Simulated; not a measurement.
**SiO$_{2}$: geometry relaxation (part 2 of 2)**

SiO$_{2}$ (P4₂/mnm, 6 atoms in the cell); DFT with r2SCAN, PAW plane waves, no spin polarisation; cutoff 500 eV, 4×4×7 k-mesh, Fermi–Dirac smearing. The structure derives from an entry of the Crystallography Open Database.

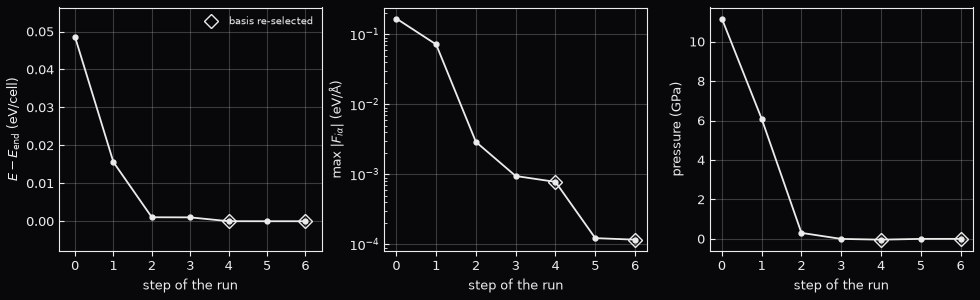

*Progress of the relaxation, step by step (the first geometry is step 0 here and step 1 in the log).*

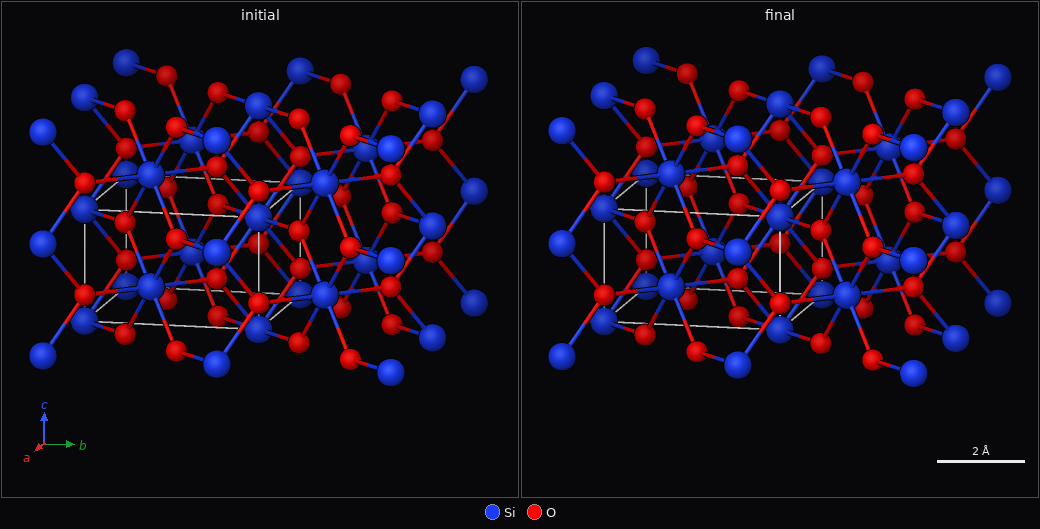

*Before (left) and after (right) the relaxation, at one scale (ball-and-stick view of the cell of the calculation, repeated 2 × 2 × 2, seen slightly off an axis).*

The atoms keep their places relative to the cell (all moves are under 0.005 Å). The drawn cell changes as follows: a = b 4.141 → 4.185 Å (+1.1 %), c 2.642 → 2.669 Å (+1.0 %); the volume changes by +3.2 %. Distances before and after: Si1–O3 1.793 → 1.812 Å, Si1–O4 1.742 → 1.760 Å. The space group stays P4_2/mnm (No. 136). The energy falls by 48.6 meV per cell of the calculation in 4 geometry steps. The largest force component goes from 0.17 to 0.00012 eV/Å. Pressure: 11.17 GPa at the start and 0.00 GPa at the end. The energy change given includes the shifts at the re-selections in mid-walk, which come without any move. A last SCF at the same geometry on a re-selected plane-wave basis shifts the energy by next to nothing (0.0 meV per cell of the calculation). (Atoms are counted from 1 in the order of the input.)

```
basis re-selected at this cell: Δ(F+E_penalty+E_count) = -7.003e-11 eV, ΔP = -0.000 GPa vs the last step (what re-selecting the basis moved, of the pressure what is left beyond the Pulay correction that the steps carried, after the strain that the cell walked since its last selection, with what the two solves' SCF thresholds leave and, on support functions, any second-order correction that the steps lacked; it is no measure of the basis error at this ecutwfc). This SCF's stress stands 6.42e-3 GPa from its target on what of the cell is left free (relax.cell.stress_tol is 5.00e-2 GPa) and its largest allowed force component is 1.17e-4 eV/Å (relax.f_tol is 1.00e-2 eV/Å): within both
SCF converged after 3 iterations
Free energy (F): -3559.336962 eV
Harris-Foulkes:  -3559.336962 eV  (|F-HF|=1.91e-11)
Internal energy: -3559.336962 eV  (E = F + TS)
E sigma→0 (E₀):  -3559.336962 eV
Fermi energy:    13.383909 eV
--- Per-component energies (eV) ---
  E_band       = 42.575659
  E_kinetic    = 820.126138
  E_local      = -1224.619185  (includes V_loc(G=0)·N_el)
  E_nonlocal   = 231.723873
  E_hartree    = 437.785438
  E_xc         = -404.026771
  E_vxc        = -533.686264  (∫ρ·V_xc dr)
  E_paw        = -1683.068709  (= ΣΔE_a)
  E_vpaw       = -158.448565  (= ΣTr[D̂ρ^β])
  E_aug_tail   = 0.004655  (compensation charges beyond the density's cutoff)
  E_vtau       = 31.904234  (kinetic-family band-sum trace: ∫τ·v_τ [+ j·A + Jᵃ·Aᵃ] dr)
  E_ewald      = -1736.981770
  E_core_change = -0.280630  (= ΣΔE_core)
  E_smearing   = -0.000000  (= −TS)
  E_closure    = 0.000000  (closes the sum)
  Σ components = -3559.336962   (vs F -3559.336962, Δ=0.00e0)
--- Forces (eV/Å), atoms counted from 1 ---
  atom   1  Si     0.00000000     0.00000000     0.00000000
  atom   2  Si     0.00000000     0.00000000     0.00000000
  atom   3  O      0.00011669     0.00011669     0.00000000
  atom   4  O     -0.00011669     0.00011669     0.00000000
  atom   5  O     -0.00011669    -0.00011669     0.00000000
  atom   6  O      0.00011669    -0.00011669     0.00000000
  max |Σ_I F_I| component: 2.17e-18 eV/Å
--- Stress (GPa, compression-positive) ---
       -0.005769       0.000000       0.000000
        0.000000      -0.005769       0.000000
        0.000000       0.000000       0.006424
  P = ⅓ Tr σ = -0.0017 GPa (-0.017 kbar)
--- Band table (eV; the first three rows and the last of 24) ---
  k-point 0: bands = ["-13.3912", "-9.8170", "-9.8170", "-9.5529", "-0.8996", "3.6384", "3.6384", "3.8113", "4.6824", "4.9634", "6.9600", "6.9600", "7.6170", "9.2385", "9.2385", "10.1173", "16.6293", "17.7854", "19.6236", "19.6236", "22.2017", "22.9648"]
  k-point 1: bands = ["-13.1203", "-9.6838", "-9.6838", "-9.5365", "-0.7846", "3.8690", "3.8690", "3.9953", "4.1121", "4.5673", "6.0929", "6.0929", "6.7146", "9.0328", "9.0328", "9.8638", "17.5596", "19.1995", "20.7912", "20.7912", "21.4124", "23.9287"]
  k-point 2: bands = ["-12.3581", "-9.6557", "-9.3618", "-9.3618", "-0.5286", "3.1258", "3.1450", "4.3871", "4.3871", "4.5870", "4.5870", "4.9770", "5.3769", "8.4024", "8.4024", "9.0619", "18.8438", "21.4409", "21.5203", "23.0358", "23.0358", "25.1616"]
  k-point 23: bands = ["-10.4831", "-10.4831", "-9.3033", "-9.3033", "-0.5603", "-0.5603", "2.0432", "2.0432", "5.5131", "5.5131", "5.5501", "5.5501", "8.3651", "8.3651", "8.4769", "8.4769", "18.4217", "18.4217", "22.2089", "22.2089", "23.0398", "23.0398"]
--- Relaxed structure (5 steps of the walk, 5 accepted, 2 SCFs on fresh bases) ---
  F+E_penalty+E_count = -3559.33696211 eV   max|allowed force component| = 1.167e-4 eV/Å   (the final SCF, on the basis selected at the relaxed cell)
  cell:  # Å, volume = 46.7470 Å³
    - [4.185214431743323, 8.913323831562198e-34, 0.0]
    - [8.913323831562198e-34, 4.185214431743323, 0.0]
    - [0.0, 0.0, 2.668812384413891]
  atoms:
    - { symbol: Si, position: [-6.545212156387827e-21, -1.0363252580947375e-20, 0.0] }
    - { symbol: Si, position: [0.5, 0.5, 0.5] }
    - { symbol: O, position: [0.3061009094465915, 0.3061009094465915, 0.0] }
    - { symbol: O, position: [0.19389909055340845, 0.8061009094465916, 0.5] }
    - { symbol: O, position: [0.6938990905534085, 0.6938990905534085, 0.0] }
    - { symbol: O, position: [0.8061009094465916, 0.19389909055340845, 0.5] }
```

**Trajectory as extended XYZ (Å, eV, eV/Å), 7 frames, from step=1 to step=7**
```
6
Lattice="4.1412 0.0000 0.0000 0.0000 4.1412 0.0000 0.0000 0.0000 2.6425" Properties=species:S:1:pos:R:3:forces:R:3 step=1 energy=-3559.28840 pressure_GPa=11.17
Si    0.0000    0.0000    0.0000    0.0000   0.0000   0.0000
Si    2.0706    2.0706    1.3212    0.0000   0.0000   0.0000
O     1.2678    1.2678    0.0000   -0.1689  -0.1689   0.0000
O     0.8028    3.3384    1.3212    0.1689  -0.1689   0.0000
O     2.8734    2.8734    0.0000    0.1689   0.1689   0.0000
O     3.3384    0.8028    1.3212   -0.1689   0.1689   0.0000
6
Lattice="4.1621 0.0000 0.0000 0.0000 4.1621 0.0000 0.0000 0.0000 2.6520" Properties=species:S:1:pos:R:3:forces:R:3 step=2 energy=-3559.32139 pressure_GPa=6.09
Si    0.0000    0.0000    0.0000    0.0000   0.0000   0.0000
Si    2.0811    2.0811    1.3260    0.0000   0.0000   0.0000
O     1.2737    1.2737    0.0000   -0.0721  -0.0721   0.0000
O     0.8074    3.3548    1.3260    0.0721  -0.0721   0.0000
O     2.8884    2.8884    0.0000    0.0721   0.0721   0.0000
O     3.3548    0.8074    1.3260   -0.0721   0.0721   0.0000
6
Lattice="4.1851 0.0000 0.0000 0.0000 4.1851 0.0000 0.0000 0.0000 2.6670" Properties=species:S:1:pos:R:3:forces:R:3 step=3 energy=-3559.33591 pressure_GPa=0.30
Si    0.0000    0.0000    0.0000    0.0000   0.0000   0.0000
Si    2.0926    2.0926    1.3335    0.0000   0.0000   0.0000
O     1.2810    1.2810    0.0000    0.0029   0.0029   0.0000
O     0.8116    3.3735    1.3335   -0.0029   0.0029   0.0000
O     2.9041    2.9041    0.0000   -0.0029  -0.0029   0.0000
O     3.3735    0.8116    1.3335    0.0029  -0.0029   0.0000
6
Lattice="4.1857 0.0000 0.0000 0.0000 4.1857 0.0000 0.0000 0.0000 2.6687" Properties=species:S:1:pos:R:3:forces:R:3 step=4 energy=-3559.33594 pressure_GPa=-0.00
Si    0.0000    0.0000    0.0000    0.0000   0.0000   0.0000
Si    2.0928    2.0928    1.3343    0.0000   0.0000   0.0000
O     1.2813    1.2813    0.0000   -0.0009  -0.0009   0.0000
O     0.8115    3.3741    1.3343    0.0009  -0.0009   0.0000
O     2.9044    2.9044    0.0000    0.0009   0.0009   0.0000
O     3.3741    0.8115    1.3343   -0.0009   0.0009   0.0000
6
Lattice="4.1857 0.0000 0.0000 0.0000 4.1857 0.0000 0.0000 0.0000 2.6687" Properties=species:S:1:pos:R:3:forces:R:3 step=5 energy=-3559.33695 pressure_GPa=-0.04
Si    0.0000    0.0000    0.0000    0.0000   0.0000   0.0000
Si    2.0928    2.0928    1.3343    0.0000   0.0000   0.0000
O     1.2813    1.2813    0.0000   -0.0008  -0.0008   0.0000
O     0.8115    3.3741    1.3343    0.0008  -0.0008   0.0000
O     2.9044    2.9044    0.0000    0.0008   0.0008   0.0000
O     3.3741    0.8115    1.3343   -0.0008   0.0008   0.0000
6
Lattice="4.1852 0.0000 0.0000 0.0000 4.1852 0.0000 0.0000 0.0000 2.6688" Properties=species:S:1:pos:R:3:forces:R:3 step=6 energy=-3559.33696 pressure_GPa=-0.00
Si    0.0000    0.0000    0.0000    0.0000   0.0000   0.0000
Si    2.0926    2.0926    1.3344    0.0000   0.0000   0.0000
O     1.2811    1.2811    0.0000    0.0001   0.0001   0.0000
O     0.8115    3.3737    1.3344   -0.0001   0.0001   0.0000
O     2.9041    2.9041    0.0000   -0.0001  -0.0001   0.0000
O     3.3737    0.8115    1.3344    0.0001  -0.0001   0.0000
6
Lattice="4.1852 0.0000 0.0000 0.0000 4.1852 0.0000 0.0000 0.0000 2.6688" Properties=species:S:1:pos:R:3:forces:R:3 step=7 energy=-3559.33696 pressure_GPa=-0.00
Si    0.0000    0.0000    0.0000    0.0000   0.0000   0.0000
Si    2.0926    2.0926    1.3344    0.0000   0.0000   0.0000
O     1.2811    1.2811    0.0000    0.0001   0.0001   0.0000
O     0.8115    3.3737    1.3344   -0.0001   0.0001   0.0000
O     2.9041    2.9041    0.0000   -0.0001  -0.0001   0.0000
O     3.3737    0.8115    1.3344    0.0001  -0.0001   0.0000
```

This output came from the following input.

**The input**
```yaml
crystal:
  lattice:
    - [4.14120332, 0.0, 0.0]
    - [0.0, 4.14120332, 0.0]
    - [0.0, 0.0, 2.64246701]
  atoms:
    - { symbol: Si, position: [0.0, 0.0, 0.0] }
    - { symbol: Si, position: [0.5, 0.5, 0.5] }
    - { symbol: O, position: [0.30615, 0.30615, 0.0] }
    - { symbol: O, position: [0.19385, 0.80615, 0.5] }
    - { symbol: O, position: [0.69385, 0.69385, 0.0] }
    - { symbol: O, position: [0.80615, 0.19385, 0.5] }
  symmetry: { tolerance: 0.0003 }
kpoints:
  mp_grid: { grid: [4, 4, 7], shift: [0, 0, 0] }
magnetization:
  spin_polarized: false
scf:
  occupations: { method: fermi_dirac }
hamiltonian:
  pseudopotentials: { kind: paw }
  xc: r2scan
basis:
  ecutwfc: 500
output:
  forces: true
  stress: true
  eigenvalues: true
relax:
  max_steps: 40
  cell: {}
```

Command:
```bash
dft run input.yaml --threads 1 --pin off --max-ram 2560MiB --backend cpu --events-out ev --progress --plain --runs-dir out
```

**Summary**

| quantity | value |
| --- | --- |
| outcome | converged |
| space group (tolerance 0.01 Å) | P4₂/mnm (136) |
| electrons treated | 32 |
| free energy | −3559.3370 eV |
| Fermi energy | 13.384 eV |
| gap on the k-point mesh | 6.51 eV |
| pressure | 0.00 GPa |
| final volume | 46.75 Å³ |
| largest force (length of the vector) at the end | under 0.001 eV/Å |
| final cell | a = 4.185 Å, b = 4.185 Å, c = 2.669 Å, α = 90.00°, β = 90.00°, γ = 90.00° |
| hardware | 1 thread of an Arm (aarch64) CPU, shared host |
| wall time | 23 s |
| peak memory | 0.41 GiB |
